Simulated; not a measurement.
Geometry relaxation, with input and output: C7O (part 3 of 3)

The same run, continued: C7O (slab, 8 atoms in the cell); DFT PBE+D3(BJ), scalar-relativistic, plane waves, PAW, no spin polarisation; cutoff 420 eV, 12×12×1 k-mesh, Gaussian smearing of 0.05 eV. The structure derives from an entry of the Crystallography Open Database. The input holds or restrains some coordinates. It belongs to a series of runs on one base structure; here: CO put at a top C site.

**Trajectory as extended XYZ, continued**
```
8
Lattice="2.4656 0.0000 0.0000 -1.2328 2.1342 0.0000 0.0000 0.0000 26.9343" Properties=species:S:1:pos:R:3:forces:R:3 step=5 energy=-2321.19981
C     1.2328    0.7115    8.5000    0.0000  -0.0125   0.0105
C     0.0000    1.4226    8.5000    0.0000   0.0085   0.0170
C     0.0000    0.7326   12.0043    0.0000  -0.0383  -0.3378
C     1.2328    1.4433   12.0053    0.0000   0.0747  -0.3398
C     1.2328    0.7029   14.7765    0.0000  -0.0785   0.2974
C     0.0000    1.4150   14.8210    0.0000   0.0321  -1.0687
C     0.0000    1.4121   17.2757    0.0000   0.0121  -5.4750
O     0.0000    1.4165   18.3622    0.0000   0.0019   6.8963
8
Lattice="2.4656 0.0000 0.0000 -1.2328 2.1342 0.0000 0.0000 0.0000 26.9343" Properties=species:S:1:pos:R:3:forces:R:3 step=6 energy=-2321.62308
C     1.2328    0.7115    8.5000    0.0000  -0.0453  -0.0015
C     0.0000    1.4226    8.5000    0.0000   0.0424   0.0033
C     0.0000    0.7238   11.9005    0.0000  -0.0051  -0.2793
C     1.2328    1.4350   11.9018    0.0000   0.0207  -0.3025
C     1.2328    0.7034   14.7170    0.0000   0.0560   0.2922
C     0.0000    1.4167   14.7415    0.0000  -0.0751  -0.4803
C     0.0000    1.4202   17.4219    0.0000   0.0210   0.8819
O     0.0000    1.4239   18.5582    0.0000  -0.0146  -0.1143
8
Lattice="2.4656 0.0000 0.0000 -1.2328 2.1342 0.0000 0.0000 0.0000 26.9343" Properties=species:S:1:pos:R:3:forces:R:3 step=7 energy=-2321.78881
C     1.2328    0.7115    8.5000    0.0000  -0.0409  -0.0216
C     0.0000    1.4226    8.5000    0.0000   0.0396  -0.0193
C     0.0000    0.7308   11.7955    0.0000   0.0350  -0.1420
C     1.2328    1.4420   11.7967    0.0000  -0.0252  -0.1805
C     1.2328    0.6969   14.7452    0.0000   0.1098   0.1869
C     0.0000    1.4101   14.7579    0.0000  -0.1258  -0.2470
C     0.0000    1.4233   17.6219    0.0000   0.0187   0.2834
O     0.0000    1.4263   18.7553    0.0000  -0.0116   0.1441
8
Lattice="2.4656 0.0000 0.0000 -1.2328 2.1342 0.0000 0.0000 0.0000 26.9343" Properties=species:S:1:pos:R:3:forces:R:3 step=8 energy=-2321.86889
C     1.2328    0.7115    8.5000    0.0000  -0.0267  -0.0399
C     0.0000    1.4226    8.5000    0.0000   0.0252  -0.0373
C     0.0000    0.7414   11.7264    0.0000   0.0222  -0.0528
C     1.2328    1.4525   11.7272    0.0000  -0.0146  -0.0823
C     1.2328    0.6835   14.8015    0.0000   0.0828   0.0481
C     0.0000    1.3960   14.8047    0.0000  -0.0939  -0.0692
C     0.0000    1.4299   17.8215    0.0000   0.0114   0.1514
O     0.0000    1.4316   18.9552    0.0000  -0.0066   0.0820
8
Lattice="2.4656 0.0000 0.0000 -1.2328 2.1342 0.0000 0.0000 0.0000 26.9343" Properties=species:S:1:pos:R:3:forces:R:3 step=9 energy=-2321.90565
C     1.2328    0.7115    8.5000    0.0000  -0.0220  -0.0486
C     0.0000    1.4226    8.5000    0.0000   0.0199  -0.0448
C     0.0000    0.7618   11.7007    0.0000   0.0137  -0.0086
C     1.2328    1.4727   11.7009    0.0000  -0.0059  -0.0210
C     1.2328    0.6643   14.8747    0.0000   0.0431   0.0094
C     0.0000    1.3762   14.8750    0.0000  -0.0526  -0.0086
C     0.0000    1.4356   18.0211    0.0000   0.0064   0.0960
O     0.0000    1.4357   19.1552    0.0000  -0.0026   0.0263
8
Lattice="2.4656 0.0000 0.0000 -1.2328 2.1342 0.0000 0.0000 0.0000 26.9343" Properties=species:S:1:pos:R:3:forces:R:3 step=10 energy=-2321.92490
C     1.2328    0.7115    8.5000    0.0000  -0.0223  -0.0377
C     0.0000    1.4226    8.5000    0.0000   0.0193  -0.0315
C     0.0000    0.8121   11.7367    0.0000   0.0080  -0.0005
C     1.2328    1.5229   11.7366    0.0000   0.0020  -0.0054
C     1.2328    0.6257   14.9780    0.0000   0.0051   0.0044
C     0.0000    1.3369   14.9777    0.0000  -0.0161   0.0071
C     0.0000    1.4467   18.2208    0.0000  -0.0016   0.0339
O     0.0000    1.4428   19.3548    0.0000   0.0055   0.0296
8
Lattice="2.4656 0.0000 0.0000 -1.2328 2.1342 0.0000 0.0000 0.0000 26.9343" Properties=species:S:1:pos:R:3:forces:R:3 step=11 energy=-2321.93582
C     1.2328    0.7115    8.5000    0.0000  -0.0203  -0.0269
C     0.0000    1.4226    8.5000    0.0000   0.0170  -0.0185
C     0.0000    0.8691   11.7776    0.0000   0.0007   0.0029
C     1.2328    1.5799   11.7773    0.0000   0.0096   0.0067
C     1.2328    0.5791   15.0889    0.0000  -0.0325  -0.0005
C     0.0000    1.2897   15.0884    0.0000   0.0218   0.0099
C     0.0000    1.4601   18.4152    0.0000  -0.0078  -0.0630
O     0.0000    1.4531   19.5486    0.0000   0.0115   0.0894
8
Lattice="2.4656 0.0000 0.0000 -1.2328 2.1342 0.0000 0.0000 0.0000 26.9343" Properties=species:S:1:pos:R:3:forces:R:3 step=12 energy=-2321.94164
C     1.2328    0.7115    8.5000    0.0000  -0.0113  -0.0145
C     0.0000    1.4226    8.5000    0.0000   0.0082  -0.0025
C     0.0000    0.9698   11.8341    0.0000  -0.0094   0.0103
C     1.2328    1.6805   11.8339    0.0000   0.0170   0.0113
C     1.2328    0.4882   15.2424    0.0000  -0.0696  -0.0111
C     0.0000    1.1982   15.2419    0.0000   0.0612  -0.0043
C     0.0000    1.4852   18.6062    0.0000   0.0001   0.0723
O     0.0000    1.4825   19.7409    0.0000   0.0037  -0.0604
8
Lattice="2.4656 0.0000 0.0000 -1.2328 2.1342 0.0000 0.0000 0.0000 26.9343" Properties=species:S:1:pos:R:3:forces:R:3 step=13 energy=-2321.93836 accepted=F
C     1.2328    0.7115    8.5000    0.0000   0.0025   0.0036
C     0.0000    1.4226    8.5000    0.0000  -0.0032   0.0146
C     0.0000    1.0709   11.9426    0.0000  -0.0307  -0.0185
C     1.2328    1.7815   11.9426    0.0000   0.0329  -0.0351
C     1.2328    0.3875   15.2356    0.0000  -0.0886   0.0003
C     0.0000    1.0971   15.2331    0.0000   0.0855   0.0671
C     0.0000    1.5223   18.7974    0.0000   0.0030   0.0380
O     0.0000    1.5225   19.9321    0.0000  -0.0014  -0.0700
8
Lattice="2.4656 0.0000 0.0000 -1.2328 2.1342 0.0000 0.0000 0.0000 26.9343" Properties=species:S:1:pos:R:3:forces:R:3 step=14 energy=-2321.94329
C     1.2328    0.7115    8.5000    0.0000  -0.0036  -0.0075
C     0.0000    1.4226    8.5000    0.0000   0.0015   0.0059
C     0.0000    1.0423   11.8743    0.0000  -0.0170   0.0008
C     1.2328    1.7530   11.8740    0.0000   0.0213   0.0047
C     1.2328    0.4128   15.2762    0.0000  -0.0711  -0.0012
C     0.0000    1.1228   15.2758    0.0000   0.0660   0.0028
C     0.0000    1.5157   18.6970    0.0000   0.0015  -0.0087
O     0.0000    1.5142   19.8312    0.0000   0.0014   0.0031
8
Lattice="2.4656 0.0000 0.0000 -1.2328 2.1342 0.0000 0.0000 0.0000 26.9343" Properties=species:S:1:pos:R:3:forces:R:3 step=15 energy=-2321.94366
C     1.2328    0.7115    8.5000    0.0000   0.0025  -0.0033
C     0.0000    1.4226    8.5000    0.0000  -0.0040   0.0108
C     0.0000    1.0832   11.9014    0.0000  -0.0146  -0.0022
C     1.2328    1.7941   11.9012    0.0000   0.0159  -0.0020
C     1.2328    0.3664   15.3001    0.0000  -0.0459  -0.0013
C     0.0000    1.0768   15.2998    0.0000   0.0434   0.0013
C     0.0000    1.5398   18.7095    0.0000   0.0003  -0.0137
O     0.0000    1.5380   19.8436    0.0000   0.0023   0.0104
8
Lattice="2.4656 0.0000 0.0000 -1.2328 2.1342 0.0000 0.0000 0.0000 26.9343" Properties=species:S:1:pos:R:3:forces:R:3 step=16 energy=-2321.94385
C     1.2328    0.7115    8.5000    0.0000   0.0069  -0.0051
C     0.0000    1.4226    8.5000    0.0000  -0.0082   0.0102
C     0.0000    1.1070   11.8929    0.0000  -0.0069  -0.0005
C     1.2328    1.8181   11.8928    0.0000   0.0063  -0.0015
C     1.2328    0.3325   15.2920    0.0000  -0.0084  -0.0002
C     0.0000    1.0436   15.2917    0.0000   0.0082   0.0013
C     0.0000    1.5649   18.7031    0.0000   0.0011   0.0005
O     0.0000    1.5639   19.8373    0.0000   0.0010  -0.0048
8
Lattice="2.4656 0.0000 0.0000 -1.2328 2.1342 0.0000 0.0000 0.0000 26.9343" Properties=species:S:1:pos:R:3:forces:R:3 step=17 energy=-2321.94398
C     1.2328    0.7115    8.5000    0.0000   0.0088  -0.0071
C     0.0000    1.4226    8.5000    0.0000  -0.0102   0.0088
C     0.0000    1.1093   11.8817    0.0000   0.0047   0.0001
C     1.2328    1.8205   11.8816    0.0000  -0.0058  -0.0013
C     1.2328    0.3179   15.2725    0.0000   0.0246   0.0015
C     0.0000    1.0295   15.2723    0.0000  -0.0238  -0.0022
C     0.0000    1.5925   18.6661    0.0000   0.0020   0.0133
O     0.0000    1.5922   19.8004    0.0000  -0.0002  -0.0131
```

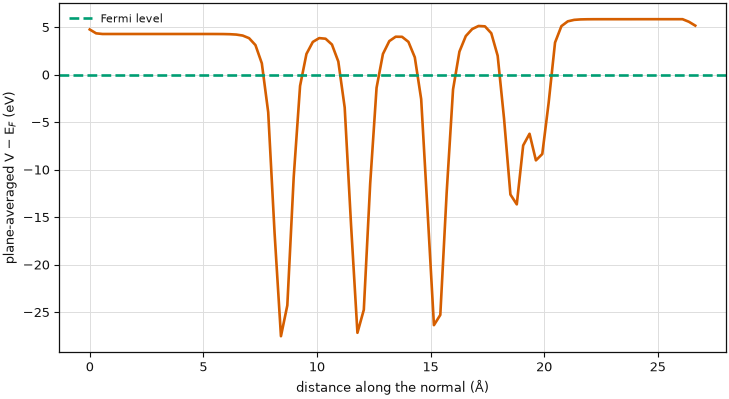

**Figure 1.** Plane average of the electrostatic potential energy of an electron across the cell, from the Fermi level. The vacuum level lies 5.85 eV above the Fermi level on the upper side and 4.29 eV on the lower.

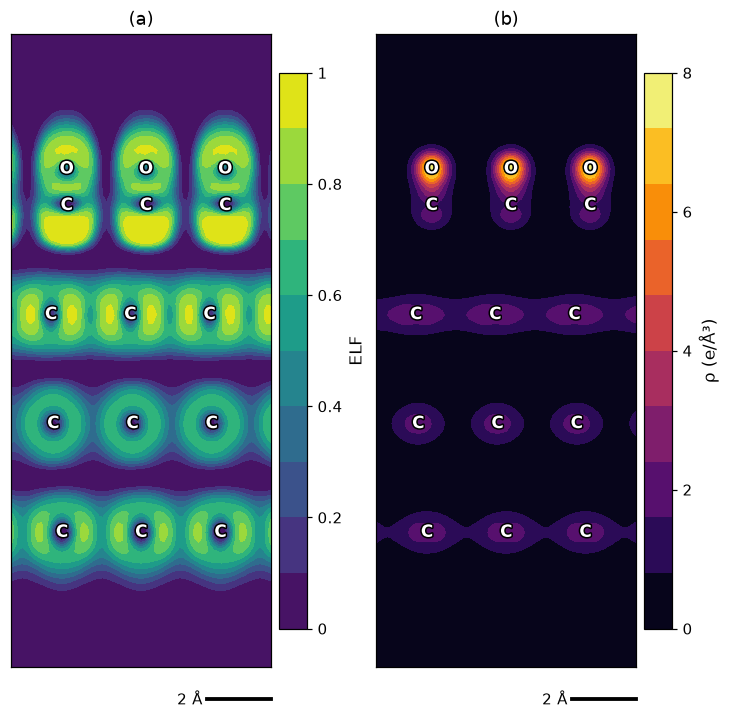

**Figure 2.** (a) electron localisation function; (b) valence pseudo-density on the (100) plane of the calculation cell, a cut from vacuum to vacuum. The section cuts through C and O sites. C–O (1.13 Å): ρ is about 4.1 e/Å³ halfway; the ELF peaks at about 0.85 between the atoms (inside overlapping PAW spheres, so only a guide); a multiple bond by its length, whose ELF region spreads away from the axis. The density dies away to nearly zero in the vacuum. The plotted fields are those of the smooth pseudo-waves, so they aren't physical inside the PAW spheres.

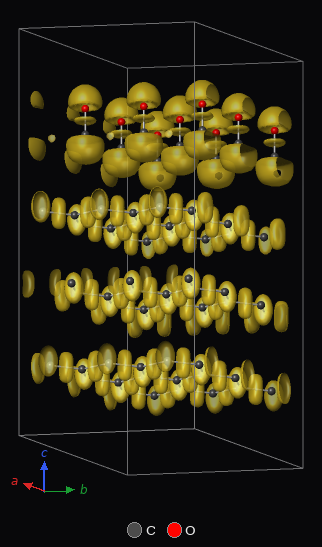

**Figure 3.** Isosurface of the electron localisation function at 0.8 (yellow), seen at an oblique angle. Only the valence region is drawn (cores and ρ < 0.01 e/Å³ removed). Sticks mark near contacts. Profiles from the grid: C–O (1.13 Å): the ELF peaks at about 0.85 between the atoms (inside overlapping PAW spheres, so only a guide); a double or triple bond.

This output came from the following input.

**The input**
```yaml
crystal:
  lattice:
    - [2.4656258796, 0.0, 0.0]
    - [-1.2328129398, 2.1341717713, 0.0]
    - [0.0, 0.0, 26.9342703304]
  atoms:
    - { symbol: C, position: [0.6666996624, 0.3333993247, 0.3155830804] }
    - { symbol: C, position: [0.3333003376, 0.6666006753, 0.3155830804] }
    - { symbol: C, position: [0.1666996624, 0.3333993247, 0.4415243116] }
    - { symbol: C, position: [0.8333003376, 0.6666006753, 0.4415243116] }
    - { symbol: C, position: [0.6666996624, 0.3333993247, 0.5674655427] }
    - { symbol: C, position: [0.3333003376, 0.6666006753, 0.5674655427] }
    - { symbol: C, position: [0.3333003376, 0.6666006753, 0.6261268682] }
    - { symbol: O, position: [0.3333003376, 0.6666006753, 0.6688234027] }
basis:
  ecutwfc: 420
kpoints:
  mp_grid: { grid: [12, 12, 1] }
hamiltonian:
  xc: pbe
  dispersion: d3bj
scf:
  occupations: { method: gaussian, width: 0.05 }
output:
  forces: true
  eigenvalues: true
  write_density: true
  write_potential: true
  elf: true
  volumetric_format: npy
relax:
  adjacent_minimum: "off"
  f_tol: 0.03
  max_steps: 70
  constraints: [{ sites: [0, 1] }]
efield:
  axis: 3
  dipole_correction: true
  ramp_width: 0.04
```

Launched with:
```bash
dft run input.yaml --threads 1 --pin off --max-ram 2560MiB --backend cpu --events-out ev --progress --plain --runs-dir out
```

**Results in brief**

```json
{"quantity": "outcome", "value": "converged under the restraints of the input"}
{"quantity": "electrons treated", "value": "34"}
{"quantity": "free energy", "value": "−2321.9440 eV"}
{"quantity": "work function, top face", "value": "5.85 eV"}
{"quantity": "work function, bottom face", "value": "4.29 eV"}
{"quantity": "Fermi energy", "value": "0.804 eV"}
{"quantity": "gap on the k-point mesh", "value": "none (metallic)"}
{"quantity": "final volume", "value": "141.73 Å³"}
{"quantity": "work function (upper face)", "value": "5.85 eV"}
{"quantity": "largest force (length of the vector) at the end, held atoms and coordinates included", "value": "0.025 eV/Å"}
{"quantity": "hardware", "value": "1 thread of Intel Xeon (Sapphire Rapids), 64 GiB of memory available, shared host"}
{"quantity": "wall time", "value": "5 min"}
{"quantity": "peak memory", "value": "0.46 GiB"}
```

**Notes**

The electronic state found may not be the lowest one. Notes on the run: the exchange-correlation potential is rough where the density is thin.
